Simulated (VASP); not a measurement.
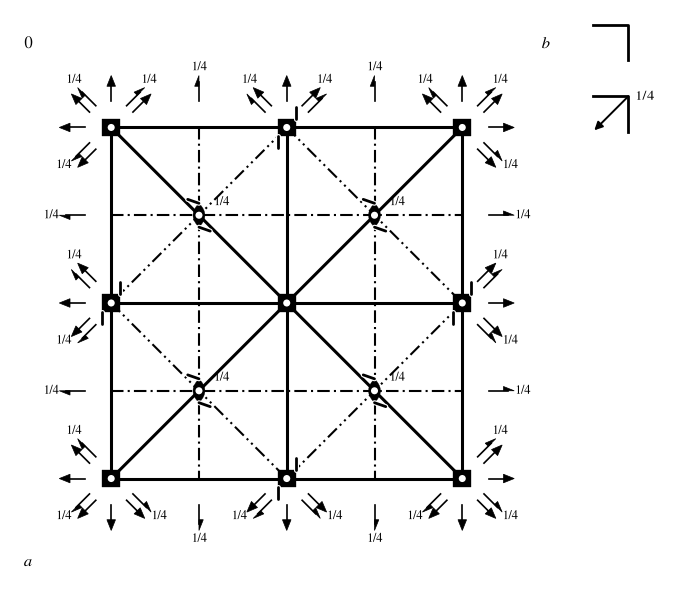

Symmetry elements of a space group, projected down c, computed from the operations of a computed or model structure of composition Sr2FeO4.

Symbols follow the International Tables: origin at the upper left, the third axis towards the viewer; heavy, dashed, dotted, dash-dotted and dash-dot-dot lines are mirror, in-plane glide, out-of-plane glide, diagonal (n; with arrows d) and double (e) glide planes seen edge on; arrows at the rim are 2 (full head) and 2₁ (half head) axes in the plane; the corner sign is a plane parallel to the page; fractions are heights. Handed screw axes carry their printed symbol instead of tails.

### Give the Hermann–Mauguin symbol and number.

I4/mmm (No. 139); body-centred tetragonal, point group 4/mmm, 32 general positions a cell.

### List the elements shown.

4₂ axes along c at (0, 1/2), (1/2, 0); 4 axes along c at (0, 0), (1/2, 1/2); 2₁ axes along c at (1/4, 1/4), (1/4, 3/4), (3/4, 1/4), (3/4, 3/4); inversion centres at (0, 0), (0, 1/2), (1/4, 1/4; c height 1/4), (1/4, 3/4; c height 1/4), (1/2, 0), (1/2, 1/2), (3/4, 1/4; c height 1/4), (3/4, 3/4; c height 1/4); mirror planes holding c and [1 1 0] or [−1 1 0]; e glide planes holding c and [1 1 0] or [−1 1 0]; mirror planes normal to a, at x = 0, 1/2; n glide planes normal to a, at x = 1/4, 3/4; mirror planes normal to b, at y = 0, 1/2; n glide planes normal to b, at y = 1/4, 3/4; a mirror plane normal to c at height 0; an n glide plane normal to c at height 1/4; 2 axes along [1 1 0] at heights 0, 1/4; 2 axes along [−1 1 0] at heights 0, 1/4; 2 axes along a at height 0; 2 axes along b at height 0; 2₁ axes along [1 1 0] at heights 0, 1/4; 2₁ axes along [−1 1 0] at heights 0, 1/4; 2₁ axes along a at height 1/4; 2₁ axes along b at height 1/4. Heights repeat every half period; positions are (a, b) fractions, modulo 1.

### Write the general positions (in any order).

For each centring vector (0, 0, 0), (1/2, 1/2, 1/2):
x, y, z; −x, −y, −z; −y, x, z; y, −x, −z; −x, −y, z; x, y, −z; y, −x, z; −y, x, −z; x, −y, −z; −x, y, z; −y, −x, −z; y, x, z; −x, y, −z; x, −y, z; y, x, −z; −y, −x, z

The PBE single point behind this (7 atoms in its input) took 34 min of wall time on one MPI rank of AMD EPYC 7R13 (Zen 3). The command was `mpirun -np 1 vasp_std > vasp.out`. The host was shared, so the time is rough.
